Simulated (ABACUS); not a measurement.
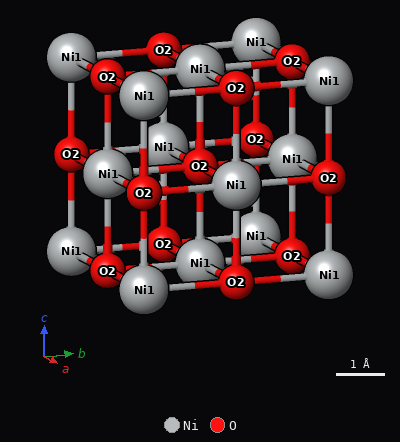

Fig. 1: The input geometry (ball-and-stick view of the cell 4 times as large as that of the calculation, set on its symmetry axes, seen slightly off an axis; atoms are numbered from 1 in the order of the input). Near neighbours in the crystal (not all of them lie inside the picture): Ni has 6 O at 2.09 Å; O has 6 Ni at 2.09 Å.

Geometry relaxation, with input and output: NiO (part 1 of 3)

System: NiO (Fm-3m, 2 atoms in the cell).
Method: Kohn-Sham DFT of a periodic cell, r2SCAN, SG15 ONCV 1.2 PBE, spin-polarised (ABACUS 3.10.1).

The structure derives from an entry of the Crystallography Open Database.

**Input**
```
INPUT_PARAMETERS
suffix              NiO
calculation         cell-relax
basis_type          lcao
pseudo_dir          ./
orbital_dir         ./
symmetry            1
dft_functional      MGGA_X_R2SCAN+MGGA_C_R2SCAN
ecutwfc             100
pseudo_rcut         10
nspin               2
nbands              17
ks_solver           genelpa
smearing_method     fd
smearing_sigma      0.00367493
scf_thr             1e-07
scf_nmax            100
mixing_type         broyden
mixing_beta         0.4
cal_force           1
cal_stress          1
mixing_tau          1
out_mul             1
relax_nmax          60
force_thr_ev        0.02
relax_method        cg
out_stru            1
stress_thr          1
```

**File STRU**
```
ATOMIC_SPECIES
Ni 58.6934 Ni_ONCV_PBE-1.2.upf
O 15.9990 O_ONCV_PBE-1.2.upf

NUMERICAL_ORBITAL
Ni_confined-atom_7au_3s2p2d1f.orb
O_confined-atom_6au_2s2p1d.orb

LATTICE_CONSTANT
1.8897261246

LATTICE_VECTORS
0.0000000000 2.0859016414 2.0859016414
2.0859016414 0.0000000000 2.0859016414
2.0859016414 2.0859016414 0.0000000000

ATOMIC_POSITIONS
Direct

Ni
0.0
1
0.0000000000 0.0000000000 0.0000000000 1 1 1 mag 1

O
0.0
1
0.5000000000 0.5000000000 0.5000000000 1 1 1 mag 0
```

**File KPT**
```
K_POINTS
0
Gamma
8 8 8 0 0 0
```

Machine: 4 threads of Intel Xeon (Granite Rapids), 16 GiB of memory available, shared host.

Run as:
```bash
OMP_NUM_THREADS=1 mpirun -np 4 abacus > log
```

**The program's output**
```
ABACUS v3.10.1

               Atomic-orbital Based Ab-initio Computation at UStc

 ------------------------------------------------------------------------------------

 READING GENERAL INFORMATION
                           global_out_dir = OUT.NiO/
                           global_in_card = INPUT
                               pseudo_dir = ./
                              orbital_dir = ./
                                    DSIZE = 4
                                    GSIZE = 1

 READING UNITCELL INFORMATION
                                    ntype = 2
                  lattice constant (Bohr) = 1.88973
              lattice constant (Angstrom) = 1

 READING ATOM TYPE 1
                               atom label = Ni
                      L=0, number of zeta = 3
                      L=1, number of zeta = 2
                      L=2, number of zeta = 2
                      L=3, number of zeta = 1
             number of atom for this type = 1
               magnetization of element 1 = 1

 READING ATOM TYPE 2
                               atom label = O
                      L=0, number of zeta = 2
                      L=1, number of zeta = 2
                      L=2, number of zeta = 1
             number of atom for this type = 1
               magnetization of element 2 = 0

                        TOTAL ATOM NUMBER = 2
DIRECT COORDINATES
    atom                   x                   y                   z     mag                  vx                  vy                  vz
taud_Ni1            0.0000000000        0.0000000000        0.0000000000  1.0000        0.0000000000        0.0000000000        0.0000000000
taud_O1            0.5000000000        0.5000000000        0.5000000000  0.0000        0.0000000000        0.0000000000        0.0000000000

                          Volume (Bohr^3) = 122.492
                             Volume (A^3) = 18.1514

 Lattice vectors: (Cartesian coordinate: in unit of a_0)
                   +0             +2.0859             +2.0859
              +2.0859                  +0             +2.0859
              +2.0859             +2.0859                  +0
 Reciprocal vectors: (Cartesian coordinate: in unit of 2 pi/a_0)
            -0.239704           +0.239704           +0.239704
            +0.239704           -0.239704           +0.239704
            +0.239704           +0.239704           -0.239704
 The esolver type has been set to : ksdft_lcao

                PAO radial cut off (Bohr) = 10

 Read in pseudopotential file is Ni_ONCV_PBE-1.2.upf
                     pseudopotential type = NC
          exchange-correlation functional = PBE
                 nonlocal core correction = 0
                        valence electrons = 18
                                     lmax = 2
                           number of zeta = 0
                     number of projectors = 6
                           L of projector = 0
                           L of projector = 0
                           L of projector = 1
                           L of projector = 1
                           L of projector = 2
                           L of projector = 2
 XC functional updated to : MGGA_X_R2SCAN+MGGA_C_R2SCAN
          exchange-correlation functional = MGGA_X_R2SCAN+MGGA_C_R2SCAN
                PAO radial cut off (Bohr) = 10

 Read in pseudopotential file is O_ONCV_PBE-1.2.upf
                     pseudopotential type = NC
          exchange-correlation functional = PBE
                 nonlocal core correction = 0
                        valence electrons = 6
                                     lmax = 1
                           number of zeta = 0
                     number of projectors = 4
                           L of projector = 0
                           L of projector = 0
                           L of projector = 1
                           L of projector = 1
 XC functional updated to : MGGA_X_R2SCAN+MGGA_C_R2SCAN
          exchange-correlation functional = MGGA_X_R2SCAN+MGGA_C_R2SCAN
     initial pseudo atomic orbital number = 0
 The readin total magnetization is 1

 SETUP THE ELECTRONS NUMBER
            electron number of element Ni = 18
      total electron number of element Ni = 18
             electron number of element O = 6
       total electron number of element O = 6
            AUTOSET number of electrons:  = 24
                           occupied bands = 12
                                   NLOCAL = 39
                                   NBANDS = 17
                                   NBANDS = 17
                                   NLOCAL = 39

%%%%%%%%%%%%%%%%%%%%%%%%%%%%%%%%%%%%%%%%%%%%%%%%%%%%%%%%%%%%%%%%%%%%%%%%%%%%%%%%%%%%%%%%%%%%%%%%%%%%%%%%%%
 Warning: the number of valence electrons in pseudopotential > 10 for Ni: [Ar] 3d8 4s2
 Pseudopotentials with additional electrons can yield (more) accurate outcomes, but may be less efficient.
 If you're confident that your chosen pseudopotential is appropriate, you can safely ignore this warning.
%%%%%%%%%%%%%%%%%%%%%%%%%%%%%%%%%%%%%%%%%%%%%%%%%%%%%%%%%%%%%%%%%%%%%%%%%%%%%%%%%%%%%%%%%%%%%%%%%%%%%%%%%%

 SETUP THE PLANE WAVE BASIS
 energy cutoff for charge/potential (unit:Ry) = 400
            fft grid for charge/potential = [ 36, 36, 36 ]
                        fft grid division = [ 3, 3, 3 ]
        big fft grid for charge/potential = [ 12, 12, 12 ]
                                     nbxx = 432
                                     nrxx = 11664

 SETUP PLANE WAVES FOR CHARGE/POTENTIAL
                    number of plane waves = 16529
                         number of sticks = 847

 PARALLEL PW FOR CHARGE/POTENTIAL
     PROC   COLUMNS(POT)             PW
        1            212           4133
        2            212           4134
        3            211           4129
        4            212           4133
 --------------- sum -------------------
        4            847          16529
                            number of |g| = 211
                                  max |g| = 36.0838
                                  min |g| = 0.172375

----------- Double Check Mixing Parameters Begin ------------
mixing_type: broyden
mixing_beta: 0.4
mixing_gg0: 1
mixing_gg0_min: 0.1
mixing_beta_mag: 1.6
mixing_gg0_mag: 0
mixing_ndim: 8
----------- Double Check Mixing Parameters End ------------

 LATTICE VECTORS: (CARTESIAN COORDINATE: IN UNIT OF A0)
                   +0             +2.0859             +2.0859
              +2.0859                  +0             +2.0859
              +2.0859             +2.0859                  +0
                       right hand lattice = 1
                                   NORM_A = 2.94991
                                   NORM_B = 2.94991
                                   NORM_C = 2.94991
                           ALPHA (DEGREE) = 60
                           BETA  (DEGREE) = 60
                           GAMMA (DEGREE) = 60

 The lattice vectors have been changed (STRU_SIMPLE.cif)

(for optimal symmetric configuration:)
                             BRAVAIS TYPE = 3
                     BRAVAIS LATTICE NAME = 03. Cubic F (face-centered)
                                    ibrav = 3
                                    IBRAV = 3
                                  BRAVAIS = FACE CENTERED CUBIC
                       LATTICE CONSTANT A = 4.1718
Original cell was already a primitive cell.
                        ROTATION MATRICES = 48
              PURE POINT GROUP OPERATIONS = 48
                   SPACE GROUP OPERATIONS = 48
                              POINT GROUP = O_h
               POINT GROUP IN SPACE GROUP = O_h

 SETUP K-POINTS
                                    nspin = 2
                   Input type of k points = Monkhorst-Pack(Gamma)
                                   nkstot = 512
                       right hand lattice = 1
(for reciprocal lattice: )
                             BRAVAIS TYPE = 2
                     BRAVAIS LATTICE NAME = 02. Cubic I (body-centered)
                                    ibrav = 2
                       right hand lattice = 1
(for k-lattice: )
                             BRAVAIS TYPE = 2
                     BRAVAIS LATTICE NAME = 02. Cubic I (body-centered)
                                    ibrav = 2
                       right hand lattice = 1
                        ROTATION MATRICES = 48
                               nkstot_ibz = 29
K-POINTS REDUCTION ACCORDING TO SYMMETRY
     IBZ    DIRECT_X    DIRECT_Y    DIRECT_Z  WEIGHT  ibz2bz
       1  0.00000000  0.00000000  0.00000000  0.0020       0
       2  0.12500000  0.12500000  0.12500000  0.0156       1
       3  0.25000000  0.25000000  0.25000000  0.0156       2
       4  0.37500000  0.37500000  0.37500000  0.0156       3
       5  0.50000000  0.50000000  0.50000000  0.0078       4
       6  0.12500000  0.12500000  0.00000000  0.0117       9
       7  0.25000000  0.25000000  0.12500000  0.0469      10
       8  0.37500000  0.37500000  0.25000000  0.0469      11
       9  0.50000000  0.50000000  0.37500000  0.0469      12
      10  0.50000000  0.37500000  0.37500000  0.0469      13
      11  0.37500000  0.25000000  0.25000000  0.0469      14
      12  0.12500000  0.12500000  0.25000000  0.0234      15
      13  0.25000000  0.25000000  0.00000000  0.0117      18
      14  0.37500000  0.37500000  0.12500000  0.0469      19
      15  0.50000000  0.50000000  0.25000000  0.0469      20
      16 -0.37500000  0.37500000  0.37500000  0.0469      21
      17  0.50000000  0.25000000  0.25000000  0.0234      22
      18  0.37500000  0.37500000  0.00000000  0.0117      27
      19  0.50000000  0.50000000  0.12500000  0.0469      28
      20 -0.25000000  0.37500000  0.37500000  0.0234      29
      21  0.50000000  0.50000000  0.00000000  0.0059      36
      22  0.37500000  0.25000000  0.12500000  0.0469      83
      23  0.50000000  0.37500000  0.25000000  0.0938      84
      24  0.50000000  0.37500000 -0.37500000  0.0469      85
      25  0.50000000  0.37500000  0.12500000  0.0469      92
      26  0.50000000  0.37500000 -0.25000000  0.0938      93
      27 -0.37500000  0.37500000  0.25000000  0.0469      94
      28 -0.12500000  0.50000000  0.37500000  0.0234     101
      29  0.50000000  0.25000000 -0.25000000  0.0117     166

                               nkstot now = 29
[... K-POINTS DIRECT COORDINATES: 29 rows ...]

           k-point number in this process = 29
       minimum distributed K point number = 29
[... stars of the k points ...]
                             nks(nspin=2) = 58
                          nkstot(nspin=2) = 58

[... K-POINTS CARTESIAN COORDINATES: 58 rows ...]

[... K-POINTS DIRECT COORDINATES: 58 rows ...]

 SETUP PLANE WAVES FOR WAVE FUNCTIONS
     energy cutoff for wavefunc (unit:Ry) = 100
              fft grid for wave functions = [ 36, 36, 36 ]
                    number of plane waves = 2741
                         number of sticks = 253

 PARALLEL PW FOR WAVE FUNCTIONS
     PROC   COLUMNS(POT)             PW
        1             64            688
        2             63            684
        3             63            685
        4             63            684
 --------------- sum -------------------
        4            253           2741

 SET NONLOCAL PSEUDOPOTENTIAL PROJECTORS
 SET NONLOCAL PSEUDOPOTENTIAL PROJECTORS
 max number of nonlocal projetors among all species is 6

 -------------------------------------------
 STEP OF RELAXATION : 1
 -------------------------------------------

 SETUP SEARCHING RADIUS FOR PROGRAM TO SEARCH ADJACENT ATOMS
                  longest orb rcut (Bohr) = 7
   longest nonlocal projector rcut (Bohr) = 2.3
                     search radius (Bohr) = 18.6
              searching radius is (Bohr)) = 18.6
         searching radius unit is (Bohr)) = 1.89
                         PeriodicBoundary = 1
                        Radius(unit:lat0) = 9.84
                                   glayer = [ 6, 6, 6 ]
                             glayer_minus = [ 5, 5, 5 ]

Find the coordinate range of the input atom(unit:lat0).
                                  min_tau = [ -20.9, -20.9, -20.9 ]
                                  max_tau = [ 22.9, 22.9, 22.9 ]
                                BoxNumber = [ 11, 11, 11 ]

 SETUP EXTENDED REAL SPACE GRID FOR GRID INTEGRATION
                          real space grid = [ 36, 36, 36 ]
                 big cell numbers in grid = [ 12, 12, 12 ]
             meshcell numbers in big cell = [ 3, 3, 3 ]
                        extended fft grid = [ 19, 19, 19 ]
                dimension of extened grid = [ 51, 51, 51 ]
                            UnitCellTotal = 125
              Atom number in sub-FFT-grid = 2
    Local orbitals number in sub-FFT-grid = 39
                                ParaV.nnr = 35548
                                 init_chg = atomic

 LCAO ALGORITHM --------------- ION=   1  ELEC=   1--------------------------------
          total magnetism (Bohr mag/cell) = 0.82604
       absolute magnetism (Bohr mag/cell) = 0.826417
                        nelec for spin up = 12.413
                      nelec for spin down = 11.587

 Density error is 0.0671208467634
----------------------------------------------------------
     Energy           Rydberg                 eV
----------------------------------------------------------
 E_KohnSham     -340.1443564014      -4627.9013896014
 E_Harris       -338.1105790987      -4600.2304298222
 E_Fermi        1.0440767038         14.2053923209
----------------------------------------------------------

 LCAO ALGORITHM --------------- ION=   1  ELEC=   2--------------------------------
          total magnetism (Bohr mag/cell) = 1.23754
       absolute magnetism (Bohr mag/cell) = 1.24009
                        nelec for spin up = 12.6188
                      nelec for spin down = 11.3812

 Density error is 0.0397146003625
----------------------------------------------------------
     Energy           Rydberg                 eV
```
